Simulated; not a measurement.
# SnS2: 9 runs along one coordinate

System: SnS2 (Cm, 6 atoms in the cell).
Method: DFT LDA, scalar-relativistic, plane waves, PAW, no spin polarisation.

The 9 runs differ only in the geometry, by a shift of atoms along one path in a fixed cell. The shift s is measured from run 5: S5 moves along the Cartesian direction (0.00, −0.82, 0.57). The structure derives from a Materials Project entry.

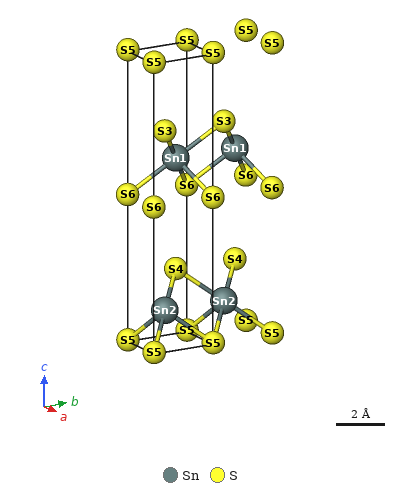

Figure 1. The structure of run 5 (ball-and-stick view of the cell of the calculation, repeated 1 × 2 × 1, seen slightly off an axis; atoms are numbered from 1 in the order of the input).

## Input of run 5
```yaml
crystal:
  lattice:
    - [3.6758468805, 0.0, 0.0]
    - [-1.8379234402, 3.1833767789, 0.0]
    - [0.0, 0.0, 12.33894862]
  atoms:
    - { symbol: Sn, position: [0.3333333333, 0.6666666667, 0.62501007] }
    - { symbol: Sn, position: [0.6666666667, 0.3333333333, 0.12501007] }
    - { symbol: S, position: [0.6666666667, 0.3333333333, 0.74340412] }
    - { symbol: S, position: [0.3333333333, 0.6666666667, 0.24340412] }
    - { symbol: S, position: [0.0025873489, 0.0051746978, 0.0056686109] }
    - { symbol: S, position: [0.0, 0.0, 0.50658781] }
basis:
  ecutwfc: 420
kpoints:
  mp_grid: { grid: [12, 12, 4] }
hamiltonian:
  xc: lda
scf:
  occupations: { method: gaussian, width: 0.05 }
output:
  forces: true
  stress: true
  eigenvalues: true
```

Command:
```bash
dft run input.yaml --threads 2 --pin off --max-ram 5120MiB --backend cpu --events-out ev --progress --plain --runs-dir out
```

Run 4 differs from it as follows:
```diff
-    - { symbol: S, position: [0.0025873489, 0.0051746978, 0.0056686109] }
+    - { symbol: S, position: [0.0051746978, 0.0103493957, 0.0047494118] }
```

## Results, with one run withheld

```csv
run,shift s of S5 (Å),"free energy per atom, from the lowest run given (meV)",pressure (GPa),gap on the mesh (eV),force along the path (eV/Å)
1,−0.0800,4.37,−2.78,1.11,0.496
2,−0.0600,2.84,−2.69,1.14,0.417
3,−0.0400,1.59,−2.59,1.17,0.332
4,−0.0200,?,?,?,?
5,0.0000,0.00,−2.37,1.21,0.141
6,0.0600,0.26,−2.00,1.23,−0.205
7,0.0800,1.16,−1.87,1.23,−0.339
8,0.1000,2.53,−1.72,1.23,−0.483
9,0.1200,4.39,−1.57,1.23,−0.638
```

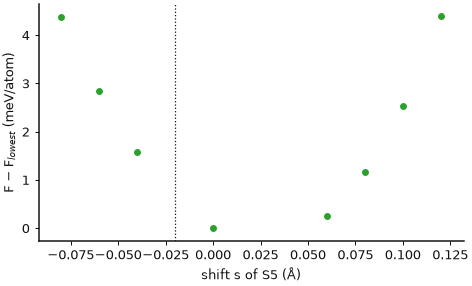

Figure 2. Free energy per atom of the runs given; the dotted line marks run 4.

Estimate the energy of run 4 from the others.

A cubic polynomial in the coordinate, fitted to the 8 runs given, misses them by at most 0.01 meV per atom. With x = s − 0.0225, it reads F = −0.31481 − 3.2863 x + 472.16 x² + 574.44 x³ (meV per atom). At run 4 it gives 0.63 meV per atom, and the run itself gives 0.64. The slope of the fit gives a force −dF/ds of 0.242 eV/Å along the path (summed over the atoms that move), and the printed forces give 0.240 eV/Å. The fit has its minimum at s = 0.0260 Å. The gap on the mesh lies between 1.11 eV (run 1) and 1.23 eV (run 6); run 4 has 1.19 eV. These are gaps of this functional on this mesh, which can miss the band edges; they aren't the measured gap.

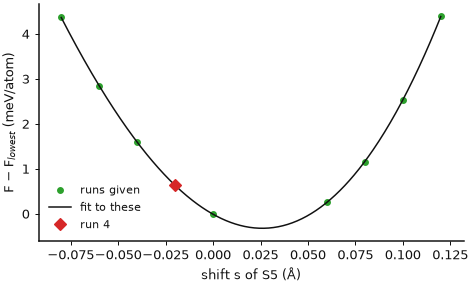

Figure 3. The fit and the withheld run.

## Output, shortened to warnings, some set-up lines, iterations and results (run 4)
```
Basis set: ecut = 420 eV, 2837 PW (Γ)
Symmetry: 2 space group operations
k-points: 164 of 576 (time reversal used)
Initial density: superposition of atomic densities (neutral atoms: chi_scale 0, normalization atom), corrected by the library's trained network
[...]
SCF iter   1: F=—  HF=-15239.534664 eV  |F-HF|=—  |Δ(HF+E_count)|=         —  Δρ=7.51e-3  dr2=8.37e-2  ethr=1.77e-3  ⟨swp⟩=6.9  Hψ=24748  notcnv=0
SCF iter   2: F=—  HF=-15239.511904 eV  |F-HF|=—  |Δ(HF+E_count)|=   2.28e-2  Δρ=3.27e-3  dr2=1.04e-2  ethr=1.61e-4  ⟨swp⟩=2.7  Hψ=8548  notcnv=0  defer=309
SCF iter   3: F=—  HF=-15239.508880 eV  |F-HF|=—  |Δ(HF+E_count)|=   3.02e-3  Δρ=7.64e-4  dr2=9.21e-4  ethr=2.01e-5  ⟨swp⟩=2.2  Hψ=7185  notcnv=0  defer=145
SCF iter   4: F=—  HF=-15239.508812 eV  |F-HF|=—  |Δ(HF+E_count)|=   6.79e-5  Δρ=2.92e-4  dr2=5.09e-4  ethr=1.77e-6  ⟨swp⟩=2.8  Hψ=8773  notcnv=0  defer=145
SCF iter   5: F=—  HF=-15239.508780 eV  |F-HF|=—  |Δ(HF+E_count)|=   3.17e-5  Δρ=1.38e-4  dr2=1.58e-4  ethr=9.79e-7  ⟨swp⟩=2.0  Hψ=6033  notcnv=0  defer=145
SCF iter   6: F=—  HF=-15239.508765 eV  |F-HF|=—  |Δ(HF+E_count)|=   1.50e-5  Δρ=4.40e-5  dr2=7.61e-6  ethr=3.03e-7  ⟨swp⟩=2.0  Hψ=5494  notcnv=0  defer=145
SCF iter   7: F=—  HF=-15239.508764 eV  |F-HF|=—  |Δ(HF+E_count)|=   6.75e-7  Δρ=1.04e-5  dr2=3.04e-7  ethr=1.46e-8  ⟨swp⟩=2.1  Hψ=6717  notcnv=0  defer=145
SCF iter   8: F=-15239.508764 eV  HF=-15239.508764 eV  |F-HF|=4.73e-9  |Δ(HF+E_count)|=   7.89e-8  Δρ=2.49e-6  dr2=1.76e-8  ethr=1.92e-10  ⟨swp⟩=9.7  Hψ=21513  notcnv=0
SCF 1 converged in 8 iterations: F = -15239.508764 eV  dr2 = 1.76e-8
SCF converged after 8 iterations
Free energy (F): -15239.508764 eV
Harris-Foulkes:  -15239.508764 eV  (|F-HF|=4.73e-9)
Internal energy: -15239.508764 eV  (E = F + TS)
E sigma→0 (E₀):  -15239.508764 eV
Fermi energy:    5.976359 eV
--- Per-component energies (eV) ---
  E_band       = -288.063315
  E_kinetic    = 802.984846
  E_local      = -3509.186080  (includes V_loc(G=0)·N_el)
  E_nonlocal   = 66.352739
  E_hartree    = 1822.502547
  E_xc         = -1138.170783
  E_vxc        = -542.914042  (∫ρ·V_xc dr)
  E_paw        = -10276.504116  (= ΣΔE_a)
  E_vpaw       = -750.303807  (= ΣTr[D̂ρ^β])
  E_aug_tail   = 0.000005  (compensation charges beyond the density's cutoff)
  E_ewald      = -3008.950510
  E_core_change = 1.462587  (= ΣΔE_core)
  E_smearing   = -0.000000  (= −TS)
  E_closure    = 0.000000  (closes the sum)
  Σ components = -15239.508764   (vs F -15239.508764, Δ=0.00e0)
--- Forces (eV/Å), atoms counted from 1 ---
  atom   1  Sn    -0.00000000    -0.00062039     0.00764648
  atom   2  Sn     0.00000000     0.08544010    -0.18794308
  atom   3  S      0.00000000     0.00227531    -0.06358268
  atom   4  S      0.00000000     0.02127316    -0.07981578
  atom   5  S     -0.00000000    -0.10755730     0.26739162
  atom   6  S     -0.00000000    -0.00081311     0.05633735
  max |Σ_I F_I| component: 3.39e-5 eV/Å
--- Stress (GPa, compression-positive) ---
       -2.718521       0.000000       0.000000
        0.000000      -2.716895       0.208068
        0.000000       0.208068      -2.014392
  P = ⅓ Tr σ = -2.4833 GPa (-24.833 kbar)
```

Time and hardware: 9 timed runs behind this (LDA single point; inputs of 6 atoms) needed 29 to 31 s of wall time each (median 30 s), on 2 threads of Arm Neoverse V2. The hosts were shared, and the program was a development build.
